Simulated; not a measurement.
Run report: Ta$_{16}$O$_{32}$F (charge −1), single-point calculation (part 2 of 3)

Continued. System: Ta$_{16}$O$_{32}$F (defect cell, 49 atoms in the cell, total charge −1). Method: DFT PBE, scalar-relativistic, plane waves, PAW, spin-polarised; cutoff 420 eV, 2×2×2 k-mesh, Gaussian smearing of 0.05 eV, collinear spins. The structure derives from a Materials Project entry.

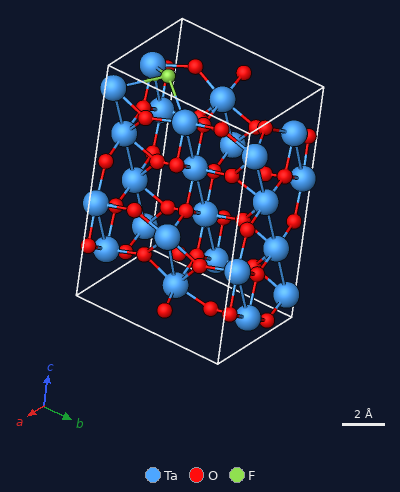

**Figure 1.** The structure (ball-and-stick view of the cell of the calculation, seen slightly off an axis). An atom can appear more than once, as a periodic image.

### The program's output, continued
```
SCF iter   1: F=—  HF=-177916.039029 eV  |F-HF|=—  |Δ(HF+E_count)|=         —  Δρ=4.99e-2 (↑4.99e-2 ↓4.53e-2)  dr2=9.86e1  dr2_m=1.15e-1  M=0.041 μB ∫|m|=0.302 μB  β_m=0.30  ethr=3.10e-3  ⟨swp⟩=5.9  Hψ=15108  notcnv=0  defer=288
Mixer restart at iter 1: flushing history
preconditioner: auto → Kerker (q_TF=auto, 2.575 Å⁻¹)  [metal: Δε(μ)=0.020 eV  Ē_g=11.090 eV  σ=0.050 eV  W_gap=0.22  n_scr=168 (ndim 8)  ℏωp=25.9 eV  f_vac=0.000  D(μ)=13.85/eV (n_scr^D=90)]
spin=Collinear: Kerker preconditioning applied to the charge; magnetization (m = ρ↑ − ρ↓) channel mixes plain (no charge-response kernel on spin).
SCF iter   2: F=—  HF=-177910.632955 eV  |F-HF|=—  |Δ(HF+E_count)|=    5.41e0  Δρ=2.61e-2 (↑2.61e-2 ↓2.37e-2)  dr2=3.75e1  dr2_m=7.82e-2  M=0.032 μB ∫|m|=0.165 μB  β_m=0.45  ethr=3.10e-3  ⟨swp⟩=3.1  Hψ=7144  notcnv=0  defer=655
SCF iter   3: F=—  HF=-177910.685664 eV  |F-HF|=—  |Δ(HF+E_count)|=   5.27e-2  Δρ=1.28e-2 (↑1.18e-2 ↓1.28e-2)  dr2=6.24e0  dr2_m=1.36e-2  M=0.004 μB ∫|m|=0.067 μB  β_m=0.63  ethr=3.10e-3  ⟨swp⟩=2.4  Hψ=7100  notcnv=0  defer=650
SCF iter   4: F=—  HF=-177912.272463 eV  |F-HF|=—  |Δ(HF+E_count)|=    1.59e0  Δρ=4.34e-3 (↑4.34e-3 ↓4.32e-3)  dr2=8.15e-1  dr2_m=4.16e-5  M=-0.004 μB ∫|m|=0.013 μB  β_m=0.69  ethr=1.53e-3  ⟨swp⟩=2.0  Hψ=7056  notcnv=0  defer=672
SCF iter   5: F=—  HF=-177912.256225 eV  |F-HF|=—  |Δ(HF+E_count)|=   1.62e-2  Δρ=2.14e-3 (↑2.11e-3 ↓2.14e-3)  dr2=1.98e-1  dr2_m=1.04e-4  M=-0.003 μB ∫|m|=0.006 μB  β_m=0.85  ethr=2.00e-4  ⟨swp⟩=2.0  Hψ=6432  notcnv=0  defer=672
SCF iter   6: F=—  HF=-177912.303987 eV  |F-HF|=—  |Δ(HF+E_count)|=   4.78e-2  Δρ=1.36e-3 (↑1.32e-3 ↓1.36e-3)  dr2=7.53e-2  dr2_m=2.49e-5  M=-0.001 μB ∫|m|=0.004 μB  β_m=0.83  ethr=4.85e-5  ⟨swp⟩=2.0  Hψ=6318  notcnv=0  defer=672
SCF iter   7: F=—  HF=-177912.306171 eV  |F-HF|=—  |Δ(HF+E_count)|=   2.18e-3  Δρ=6.52e-4 (↑6.28e-4 ↓6.52e-4)  dr2=2.03e-2  dr2_m=6.37e-6  M=-0.000 μB ∫|m|=0.002 μB  β_m=0.90  ethr=1.85e-5  ⟨swp⟩=2.0  Hψ=5764  notcnv=0  defer=672
SCF iter   8: F=—  HF=-177912.306805 eV  |F-HF|=—  |Δ(HF+E_count)|=   6.33e-4  Δρ=3.41e-4 (↑3.40e-4 ↓3.41e-4)  dr2=5.54e-3  dr2_m=3.33e-7  M=0.000 μB ∫|m|=0.001 μB  β_m=0.86  ethr=4.97e-6  ⟨swp⟩=2.0  Hψ=5844  notcnv=0  defer=672
SCF iter   9: F=—  HF=-177912.306487 eV  |F-HF|=—  |Δ(HF+E_count)|=   3.18e-4  Δρ=1.23e-4 (↑1.23e-4 ↓1.23e-4)  dr2=7.99e-4  dr2_m=2.67e-8  M=0.000 μB ∫|m|=0.001 μB  β_m=0.93  ethr=1.36e-6  ⟨swp⟩=2.0  Hψ=5795  notcnv=0  defer=672
SCF iter  10: F=—  HF=-177912.306508 eV  |F-HF|=—  |Δ(HF+E_count)|=   2.11e-5  Δρ=9.04e-5 (↑8.95e-5 ↓9.04e-5)  dr2=3.00e-4  dr2_m=1.27e-8  M=0.000 μB ∫|m|=0.000 μB  β_m=0.91  ethr=1.96e-7  ⟨swp⟩=2.0  Hψ=6382  notcnv=0  defer=672
SCF iter  11: F=—  HF=-177912.306533 eV  |F-HF|=—  |Δ(HF+E_count)|=   2.53e-5  Δρ=4.83e-5 (↑4.83e-5 ↓4.80e-5)  dr2=6.85e-5  dr2_m=7.59e-10  M=0.000 μB ∫|m|=0.000 μB  β_m=0.87  ethr=7.36e-8  ⟨swp⟩=2.0  Hψ=6248  notcnv=0  defer=672
SCF iter  12: F=—  HF=-177912.307058 eV  |F-HF|=—  |Δ(HF+E_count)|=   5.25e-4  Δρ=2.12e-5 (↑2.11e-5 ↓2.12e-5)  dr2=1.24e-5  dr2_m=6.68e-10  M=0.000 μB ∫|m|=0.000 μB  β_m=0.87  ethr=1.68e-8  ⟨swp⟩=2.0  Hψ=6946  notcnv=0  defer=672
SCF iter  13: F=—  HF=-177912.307060 eV  |F-HF|=—  |Δ(HF+E_count)|=   1.88e-6  Δρ=1.03e-5 (↑1.03e-5 ↓1.03e-5)  dr2=4.11e-6  dr2_m=6.24e-11  M=-0.000 μB ∫|m|=0.000 μB  β_m=0.88  ethr=3.03e-9  ⟨swp⟩=2.0  Hψ=6306  notcnv=0  defer=672
SCF iter  14: F=—  HF=-177912.307061 eV  |F-HF|=—  |Δ(HF+E_count)|=   4.07e-7  Δρ=4.70e-6 (↑4.70e-6 ↓4.70e-6)  dr2=6.26e-7  dr2_m=7.79e-12  M=-0.000 μB ∫|m|=0.000 μB  β_m=0.86  ethr=1.01e-9  ⟨swp⟩=2.0  Hψ=6306  notcnv=0  defer=672
SCF iter  15: F=—  HF=-177912.307061 eV  |F-HF|=—  |Δ(HF+E_count)|=   6.81e-8  Δρ=2.28e-6 (↑2.28e-6 ↓2.26e-6)  dr2=1.70e-7  dr2_m=2.58e-12  M=-0.000 μB ∫|m|=0.000 μB  β_m=0.92  ethr=1.54e-10  ⟨swp⟩=2.0  Hψ=6289  notcnv=0  defer=672
SCF iter  16: F=-177912.307061 eV  HF=-177912.307061 eV  |F-HF|=4.01e-8  |Δ(HF+E_count)|=   1.78e-9  Δρ=8.85e-7 (↑8.85e-7 ↓8.84e-7)  dr2=6.22e-8  dr2_m=2.20e-13  M=-0.000 μB ∫|m|=0.000 μB  ethr=2.45e-11  ⟨swp⟩=12.6  Hψ=17794  notcnv=0
SCF 1 converged in 16 iterations: F = -177912.307061 eV  dr2 = 6.22e-8
  greatest PAW one-centre occupation: 0.999 electrons in one spin orbital (limit 2), on the Ta atom at site 5 (counted from 0), in its partial waves of l = 0
WARN: the starting moments were not kept: the SCF closed with an absolute magnetisation of 2.7e-6 μB, where they sum to 1 μB in size (5 sites). That is at most 0.1 of that sum. Measured as dr2_m measures the in/out step, that magnetisation stands 2.0e-13 eV from none, at or under the dr2_threshold of 1.0e-7 eV: it is no larger than a step whose dr2_m would equal this threshold. The system may hold no moment; this SCF shows only that its start led to no more than that. To try another start: raise the starting moments (crystal.atoms[].spin, magnetization.per_species, magnetization.initial_magnetization, or on a non-collinear deck that types none of these the spinor_matrix: blocks that start its atoms; where the total moment is fixed, keep their sum and leave initial_magnetization as it is; typed ones take the place of any that the run laid by itself, positive ones on a crystal's lanthanoids without a Hubbard term where scf.initial_density.shell_occupations: [] is typed) or, if the notice of its spin-set hold's release reads "site moments contracting" or "site moments show no strong build", lengthen the hold (scf.mixing.spin_hold: { on: { confirm: 4 } }). Each may lead to a state that holds a moment. A second SCF, from the converged charge density, with the starting moments and any scf.initial_density.shell_occupations laid on it anew, would have followed, and was not run: the deck does not ask for one (magnetization.retry_lost_moments is false, the default). To let it run, set magnetization.retry_lost_moments: true and run the deck again, where that key's refused combinations let it; where memory then withholds it, that run's warning says so.
SCF converged after 16 iterations
Magnetization: -0.0000 μB (204.0000 up, 204.0000 down)
Absolute magnetization: 0.0000 μB (∫|ρ↑−ρ↓|, with the PAW one-centre terms)
Spin contamination: 0.0000 ħ² per cell (⟨S²⟩ above its minimum at these occupations)
Per-site moments (μB) at R_I (Å): [(-3.0449951547160514e-9, 0.8455314802929916), (-7.086851882354397e-8, 0.8419951158550228), (-3.337275263459792e-8, 0.8405543954984509), (1.4985642452921038e-8, 0.8343654574907052), (3.1578254456188195e-9, 0.8374194132553178), (9.227913675942991e-8, 0.8357757380580008), (3.759250611889965e-8, 0.8330205627617339), (-2.3169428010703097e-7, 0.8415903344998305), (-3.8677912745671256e-8, 0.8521547847430028), (3.168646405872733e-9, 0.8378208821712065), (4.129662581538181e-8, 0.8434384466532419), (-2.5534208851722293e-8, 0.8367782133768095), (4.497379688084086e-9, 0.8351940093500342), (-8.746705534891696e-8, 0.8460437285466104), (2.93418415610209e-9, 0.836553476563494), (-1.58819211516688e-8, 0.8392829996515002), (-3.77312801776854e-8, 0.8455314802929916), (8.202615715142073e-9, 0.8419951158550228), (-7.376375196625051e-10, 0.8436660847669869), (-1.2539046140747162e-8, 0.8427997693758449), (1.6713884809057674e-8, 0.8374194132553178), (-7.532997080401849e-9, 0.8357757380580008), (-9.406912986285635e-10, 0.8330205627617339), (2.4728988166705675e-8, 0.847806521613132), (4.660500559441937e-9, 0.8464320343123477), (-1.0095651354166196e-9, 0.8428932296011029), (-6.5631274217523e-10, 0.8405543954984509), (-3.6260786401767773e-9, 0.8343654574907052), (2.637215053797153e-8, 0.839544812656747), (-9.232722013265308e-9, 0.8376264043695281), (-3.601401088655818e-10, 0.8479275774573771), (-7.870672250333555e-10, 0.8392829996515002), (6.215876218063109e-9, 0.8367782133768095), (1.0893867249002082e-8, 0.8351940093500342), (-6.3454838064066e-8, 0.8445877602331459), (1.8310060077859037e-9, 0.836553476563494), (-8.144605228928122e-9, 0.8406303112885288), (-3.160675907671598e-9, 0.8390900257194025), (-4.54968288508583e-9, 0.8485982242584394), (1.948783502280524e-8, 0.8460437285466104), (5.865998721269817e-9, 0.8599777039386635), (-8.128107922353689e-9, 0.8378208821712065), (6.8495916691945034e-9, 0.8434384466532419), (6.631124997235403e-9, 0.8399240828890918), (8.606557550040084e-9, 0.8354101440656146), (3.676228309405666e-8, 0.8415903344998305), (4.021360511787465e-9, 0.8448462430562408), (1.184433200324388e-10, 0.839876693978552), (-1.0698129684216106e-8, 0.8888120738892595)]
Free energy (F): -177912.307061 eV
Harris-Foulkes:  -177912.307061 eV  (|F-HF|=4.01e-8)
Internal energy: -177912.291365 eV  (E = F + TS)
E sigma→0 (E₀):  -177912.299213 eV
Entropy (-TS):   -0.015696 eV (-0.320 meV/atom)
Fermi energy:    13.559019 eV
--- Per-component energies (eV) ---
  E_band       = -2741.340482
  E_kinetic    = 11670.612520
  E_local      = -23155.707103  (includes V_loc(G=0)·N_el)
  E_nonlocal   = 1834.943659
  E_hartree    = 8152.776306
  E_xc         = -5933.460028
  E_vxc        = -6376.051950  (∫ρ·V_xc dr)
  E_paw        = -139609.679529  (= ΣΔE_a)
  E_vpaw       = -3020.775558  (= ΣTr[D̂ρ^β])
  E_aug_tail   = 0.085162  (compensation charges beyond the density's cutoff)
  E_ewald      = -30871.862352
  E_smearing   = -0.015696  (= −TS)
  E_closure    = -0.000000  (closes the sum)
  E_deformation_potential = -19.316436  (in the stress; not in F)
  Σ components = -177912.307061   (vs F -177912.307061, Δ=0.00e0)
--- Forces (eV/Å), atoms counted from 1 ---
  atom   1  Ta     0.05497695     0.00910875     0.01612808
  atom   2  Ta     0.01518620    -0.05795483     0.03350150
  atom   3  Ta    -0.05444736    -0.07764841    -0.04476960
  atom   4  Ta    -0.02904446    -0.03674537    -0.07973624
  atom   5  Ta    -0.01261225    -0.01824402    -0.00177733
  atom   6  Ta     0.03254572     0.03258835     0.08085702
  atom   7  Ta     0.00121899     0.03722357     0.07674148
  atom   8  Ta    -0.11124908     0.04184119    -0.04065431
  atom   9  Ta     0.01891697     0.08603100    -0.07498199
  atom  10  Ta     0.09028620     0.01780256     0.05028937
  atom  11  Ta    -0.00339030    -0.01272057     0.02393519
  atom  12  Ta    -0.06180251    -0.07079321     0.07530514
  atom  13  Ta    -0.08164743    -0.08396817     0.00306356
  atom  14  Ta    -0.01501577     0.09184468    -0.06339946
  atom  15  Ta    -0.03859414    -0.03319308    -0.04259442
  atom  16  Ta    -0.04815174    -0.02397659    -0.03615191
  atom  17  O      0.04734697    -0.06935006     0.06418406
  atom  18  O     -0.02432832     0.00451663    -0.05336737
  atom  19  O      0.07519635    -0.02058867     0.00781579
  atom  20  O     -0.03688301    -0.01271680     0.02839914
  atom  21  O     -0.00504742    -0.01114248     0.01516068
  atom  22  O      0.02976310     0.01427840     0.00936629
  atom  23  O      0.03321072     0.05728869    -0.02450706
  atom  24  O      0.04389910    -0.00702795     0.04117942
  atom  25  O     -0.02618874    -0.02878210    -0.01127571
  atom  26  O     -0.03240325     0.00183266    -0.04889609
  atom  27  O      0.02340152     0.06406127    -0.00612583
  atom  28  O     -0.02160759    -0.00961058     0.03250325
  atom  29  O     -0.04496531     0.01965957    -0.02020554
  atom  30  O      0.04811842     0.01169561     0.01775520
  atom  31  O      0.03702998     0.00601422    -0.01195286
  atom  32  O     -0.01688546     0.03353118    -0.01572010
  atom  33  O      0.01823918     0.04825252     0.03865360
  atom  34  O     -0.00555150    -0.01331274    -0.04252151
  atom  35  O      0.05774196     0.07602953     0.00573464
  atom  36  O     -0.03235271    -0.02710745     0.02372301
  atom  37  O      0.03410369     0.02354444     0.02152173
  atom  38  O      0.00682039     0.04116949    -0.00533926
  atom  39  O      0.05680428     0.01192387    -0.04077028
  atom  40  O      0.05417944    -0.04138316    -0.00456113
  atom  41  O     -0.06611766    -0.07419967    -0.01435452
  atom  42  O     -0.03572726    -0.05720499    -0.01308504
  atom  43  O     -0.00417834    -0.00503838    -0.02181047
  atom  44  O      0.01831787     0.03185949    -0.00402527
  atom  45  O      0.06926744     0.06999600    -0.00891758
  atom  46  O     -0.07362232    -0.06678552     0.05550472
  atom  47  O     -0.00513088     0.03269519     0.00194075
  atom  48  O     -0.01676922    -0.00155096     0.00116795
  atom  49  F      0.03716808    -0.00372985     0.00708587
  max |Σ_I F_I| component: 2.55e-5 eV/Å
--- Band table (eV; the first three rows and the last of 16) ---
```

Timing: a run of the calculation behind this (49 atoms in its input) took 4.6 min on 4 threads of Arm Neoverse V1, with a peak memory of 3.7 GiB. The command was `dft run input.yaml --threads 4 --pin off --max-ram 10240MiB --backend cpu --events-out ev --progress --plain --runs-dir out`. The host was shared, so the time is rough. The program was a development build.
